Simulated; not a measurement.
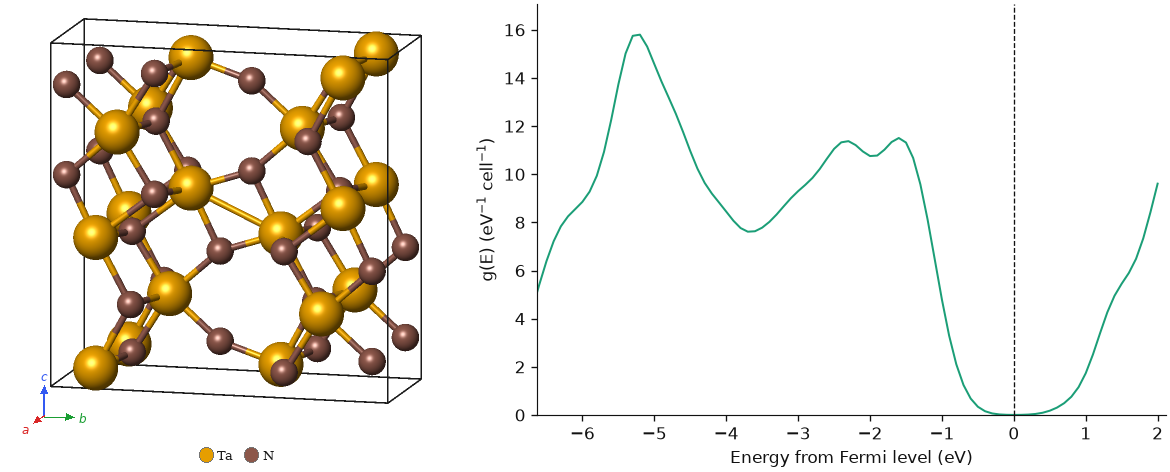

Density of states, beside the structure. Energies are counted from the Fermi level. The DOS curve is built from the levels of the k mesh with Gaussians 0.55 eV wide, which also blur the band edges; ripples of that width can come from the mesh.

The material is Ta₃N₅, space group Cmcm, 16 atoms in the primitive cell, relaxed with r2SCAN; a = 5.48 Å, b = 5.48 Å, c = 10.30 Å, α = 90.00°, β = 90.00°, γ = 138.65°.

Level of theory: PBE, built-in PAW set, no spin polarisation, no spin-orbit coupling, 8×8×4 k mesh, 420 eV cutoff, Fermi-Dirac smearing of 0.02 eV.

Q: Metal or insulator, going by the density of states?

A: There is a gap; over the k points computed it is 1.26 eV (indirect; the smallest direct gap on the k mesh is 1.51 eV).

Q: Where is the tallest peak of the filled states in the window?

A: Within the window shown, the tallest peak of the filled states lies 4.6 eV under the valence-band top, at about 16 states per eV and cell.

Spin-orbit coupling is left out, which matters for Ta. LDA, GGA and most meta-GGA functionals understate gaps. The cell is at 4 GPa in this functional. The cell comes from a database of computed structures, and whether it is the stable form of this composition wasn't checked.

Time and hardware: the PBE band structure behind this (16 atoms in its input) took 21 s on one NVIDIA H100 GPU, with 2 threads of AMD EPYC 7R13 (Zen 3). The host was shared, so the time is rough. The program was a development build.
